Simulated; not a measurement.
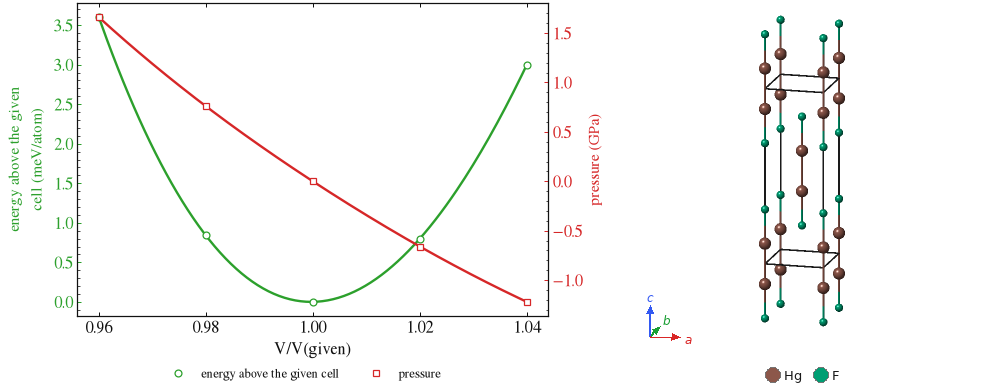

Calculation: plane-wave density functional theory, PAW datasets, Gaussian smearing 0.05 eV: equation of state, the given zero-pressure cell scaled in volume with shape and atoms relaxed (as far as symmetry leaves them free). Level: r2SCAN, no spin polarisation. The state reached is without moments.

exact exchange fraction 0; fraction rule fixed; exchange screening 0 1/Å; wave cutoff 500 eV; k mesh 10×10×10.

Cell as given: a = 6.068 Å, b = 6.068 Å, c = 6.068 Å, α = 144.78°, β = 144.78°, γ = 50.66°; 4 atoms.

Figure. Energy above the given cell and pressure against V/V(given) for HgF, space group I4/mmm (No. 139). The conventional cell is drawn beside the plot.

V(given) is 18.48 Å³/atom.

The energy above the given cell is 3.60 meV/atom at V/V(given) 0.96 and 3.00 meV/atom at 1.04; the lowest computed point is at V/V(given) 1.00 (0.00 meV/atom), and no other minimum shows among the points. The pressure falls from 1.66 GPa at V/V(given) 0.96 to −1.22 GPa at 1.04, and changes sign near 1.00. The bulk modulus is 35.5 GPa. The bulk modulus pressure slope is 6.84. The gap on the k mesh is 1.86 eV.

Note: no spin-orbit coupling, which matters for these elements.

One of the inputs:
```
crystal:
  lattice:
    - [-1.8395754441, 1.8395754441, 5.4624045136]
    - [1.8395754441, -1.8395754441, 5.4624045136]
    - [1.8395754441, 1.8395754441, -5.4624045136]
  atoms:
    - { symbol: Hg, position: [0.1156855763, 0.1156855763, 0.0] }
    - { symbol: Hg, position: [0.8843144237, 0.8843144237, 0.0] }
    - { symbol: F, position: [0.3110041744, 0.3110041744, 0.0] }
    - { symbol: F, position: [0.6889958256, 0.6889958256, 0.0] }
basis:
  ecutwfc: 500
  ecutrho_ratio: 4
kpoints:
  mp_grid: { grid: [10, 10, 10] }
hamiltonian:
  xc: r2scan
scf:
  occupations: { method: gaussian, width: 0.05 }
output:
  forces: true
  stress: true
  eigenvalues: true
relax:
  f_tol: 0.01
  max_steps: 40
  cell: { stress_tol: 0.1, fix: [volume] }
```

Run as:
```bash
dft run input.yaml --threads 4 --pin off --max-ram 8192MiB --backend cpu --events-out ev --progress --plain --runs-dir out
```

Time and hardware: 5 of the runs behind this (r2SCAN fixed-volume relaxation; inputs of 4 atoms) took 31 to 38 s of wall time each (median 34 s), on 4 threads of Arm Neoverse V2. The hosts were shared, and the program was a development build.
